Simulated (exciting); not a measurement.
Input of the run:

```xml
<input>
  <title>CdSe</title>
  <structure speciespath="./" tshift="false">
    <crystal scale="1.88972612463">
      <basevect>0.000000000000 2.850187302300 2.850187302300</basevect>
      <basevect>2.850187302300 0.000000000000 2.850187302300</basevect>
      <basevect>2.850187302300 2.850187302300 0.000000000000</basevect>
    </crystal>
    <species speciesfile="Cd.xml" rmt="2.3">
      <atom coord="0.000000000000 0.000000000000 0.000000000000"/>
    </species>
    <species speciesfile="Se.xml" rmt="2">
      <atom coord="0.250000000000 0.250000000000 0.250000000000"/>
    </species>
  </structure>
  <groundstate do="fromscratch" ngridk="7 7 7" rgkmax="8" gmaxvr="14" lmaxapw="10" lmaxmat="10" lmaxvr="8" stype="Methfessel-Paxton 1" swidth="0.00367493" nempty="10" ValenceRelativity="iora*" epsengy="1e-05" epspot="1e-05" maxscl="60" outputlevel="normal">
    <libxc exchange="XC_GGA_X_PW91" correlation="XC_GGA_C_PW91"/>
  </groundstate>
  <properties>
    <bandstructure>
      <plot1d>
        <path steps="80">
          <point coord="0 0 0" label="G"/>
          <point coord="0.5 0 0.5" label="X"/>
          <point coord="0.5 0.25 0.75" label="W"/>
          <point coord="0.375 0.375 0.75" label="K"/>
          <point coord="0 0 0" label="G"/>
          <point coord="0.5 0.5 0.5" label="L"/>
          <point coord="0.625 0.25 0.625" label="U"/>
          <point coord="0.5 0.25 0.75" label="W"/>
          <point coord="0.5 0.5 0.5" label="L"/>
          <point coord="0.375 0.375 0.75" label="K" breakafter="true"/>
          <point coord="0.625 0.25 0.625" label="U"/>
          <point coord="0.5 0 0.5" label="X"/>
        </path>
      </plot1d>
    </bandstructure>
    <dos nwdos="300" winddos="-0.6 0.5" inttype="tetra" ngrdos="100" nsmdos="1" lmirep="true"/>
    <TSvdW/>
  </properties>
</input>
```

System: zincblende CdSe, space group F-43m, 2 atoms in the primitive cell, volume scaled by a factor 0.8.

Method: PW91 with TS dispersion, all-electron LAPW+lo, shipped species files, valence relativity iora*, no spin polarisation, no spin-orbit coupling, 7×7×7 k mesh, Methfessel-Paxton smearing of 0.1 eV (exciting).

Predict the main features of the band structure. The path is Γ–X–W–K–Γ–L–U–W–L–K|U–X.

The material is gapped. The gap along this path is 0.94 eV and direct: both edges lie at Γ. Three bands meet at the valence-band top at Γ: it is triply degenerate (spin aside). The top valence band spans 3.0 eV and the lowest conduction band 4.2 eV. The direct gaps are 8.20 eV at W, 0.94 eV at Γ and 5.70 eV at K.

Spin-orbit coupling is left out, which matters for Se. LDA, GGA and most meta-GGA functionals understate gaps. The usual form of CdSe is wurtzite, though both occur.

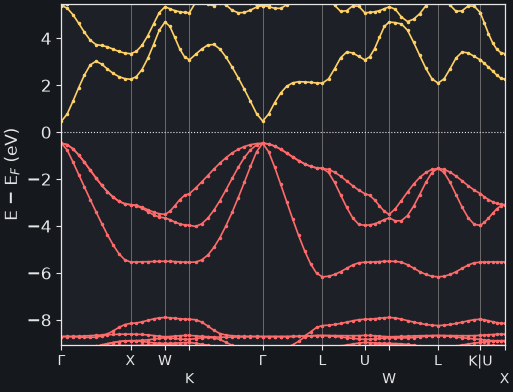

Band structure. Energies are counted from the Fermi level.

Run time: the exciting run behind this (2 atoms in its input) needed 1.9 min of wall time on one thread of Arm Neoverse V2. Launch command: `OMP_NUM_THREADS=1 exciting_smp`. The host was shared with other jobs.
